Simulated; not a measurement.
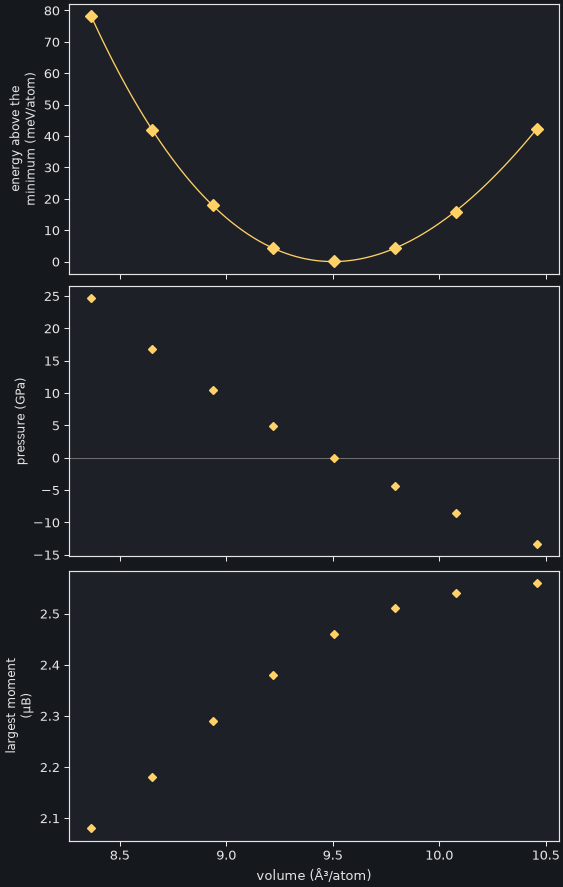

The figure shows the energy above the minimum, pressure and largest moment against volume for CoO, space group R-3m (No. 166).

The given structure:
```yaml
crystal:
  lattice:
    - [1.54534, 0.89220, 2.29849]
    - [-1.54534, 0.89220, 2.29849]
    - [0.00000, -1.78441, 2.29849]
  atoms:
    - { symbol: Co, position: [0.00000, 0.00000, 0.00000] }
    - { symbol: O, position: [0.50000, 0.50000, 0.50000] }
```

How it was computed, with an electronic-structure code: third-order Birch-Murnaghan fit to density functional energies at scaled volumes of the given relaxed cell, shape and atoms relaxed at each volume (as far as symmetry leaves them free); energies count from the fitted minimum; plane waves with PAW datasets, Γ-centred k mesh. Level: PBE, collinear spin. The state reached is ferromagnetic.

| setting | value |
| --- | --- |
| wave cutoff | 420 eV |
| k mesh | 18×18×18 |
| occupations | Gaussian |
| smearing width | 0.1 eV |

> Give the fitted equation-of-state parameters.

A third-order Birch–Murnaghan fit gives V0 = 9.50 Å³/atom, B0 = 159 GPa.

> How does the pressure vary with volume?

It falls from 24.61 GPa at volume 8.366 Å³/atom to −13.34 GPa at 10.458 Å³/atom, and changes sign near 9.51 Å³/atom.

Limits of the calculation: another magnetic order may lie lower.

The computed values:

```
volume (Å³/atom)  energy above the minimum (meV/atom)  pressure (GPa)  largest moment (μB)
           8.366                                 78.2           24.61                 2.08
           8.652                                 41.8           16.83                 2.18
           8.937                                 17.9           10.52                 2.29
           9.222                                  4.3            4.95                 2.38
           9.507                                  0.2            0.00                 2.46
           9.792                                  4.2           -4.41                 2.51
          10.078                                 15.9           -8.54                 2.54
          10.458                                 42.3          -13.34                 2.56
```

Wall-clock times with 2 atoms in the input, where recorded: PBE fixed-volume relaxation (7 runs), 99 s to 2.7 min each on one thread of Intel Xeon Platinum 8488C (Sapphire Rapids); PBE cell relaxation, 5.1 min on one thread of AMD EPYC 7R43 (Zen 3). Launch command: `dft run input.yaml --threads 1 --pin off --max-ram 2560MiB --backend cpu --events-out ev --progress --plain --runs-dir out`. Each time covers all that its run computed. The hosts were shared, and the program was a development build.
